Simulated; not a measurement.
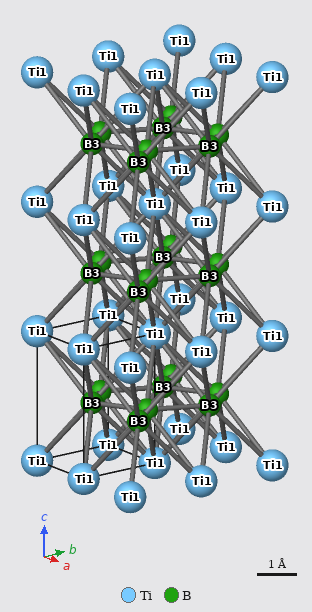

Reference structure: a symmetric starting cell of TiB2 (made from another compound by putting Ti in place of Hf). Style: ball-and-stick. Shown: the cell of the calculation, repeated 2 × 2 × 3 with one cell outlined, slightly off an axis.

These are results of DFT PBE, scalar-relativistic, plane waves, PAW, not measurements. (plane-wave cutoff 420 eV; k-point mesh 15 × 15 × 12; occupations gaussian; smearing width 0.1 eV; no spin polarisation)

Now this is done to it. The cell is strained by −0.4 % along c and +1.1 % across it (volume +1.7 %), the atoms keeping their fractional coordinates. No relaxation follows. The starting cell wasn't computed here and needn't be at equilibrium, so the pressure needn't be due to the change alone.

What is the effect?

The pressure is −17.2 GPa (not all of it need come from the change, since the unchanged cell can be under pressure at this level too). The principal stresses (compression positive) are −20.5 GPa along c and −15.5 GPa across it. All forces vanish by symmetry. Near-neighbour distances before and after: B–B 1.765 → 1.784 Å, B–Ti 2.447 → 2.455 Å. The space group stays P6/mmm (No. 191).

Timing: the PBE single point behind this (3 atoms in its input) needed 3.7 s of wall time on one thread (processor not recorded). The program was a development build.
